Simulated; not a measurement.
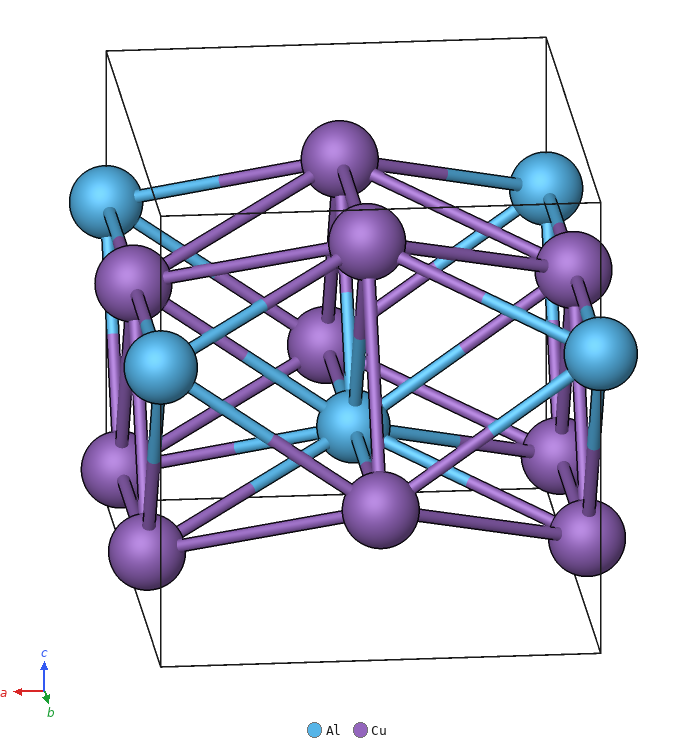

View from a general direction, drawn as a ball-and-stick model. The conventional unit cell is outlined; an atom on or near a face, edge or corner is repeated at each equivalent position. Cell: a = 4.188 Å, b = 5.130 Å, c = 4.485 Å, α = 90.00°, β = 90.00°, γ = 90.00°.

In words:

- Formula: AlCu3.
- It is primitive orthorhombic, space group Pmmn (No. 59).
- Atoms per cell: 8 (2 Al, 6 Cu).
- The coordination shell of Al holds twelve Cu in an anticuboctahedral arrangement at about 2.6 Å. About every Cu there are eight Cu and four Al in an anticuboctahedral arrangement (about 2.6 Å to Cu, 2.6 Å to Al).
- The bonds build a three-dimensional framework.

The structure was taken from a structure listed in the Materials Project. It was relaxed with DFT r2SCAN, scalar-relativistic, plane waves, PAW.

Time and hardware: a run of the r2SCAN cell relaxation behind this (8 atoms in its input) took 5.7 min on 2 threads of Arm Neoverse V2, with a peak memory of 1.1 GiB. The host was shared, so the time is rough. The program was a development build.
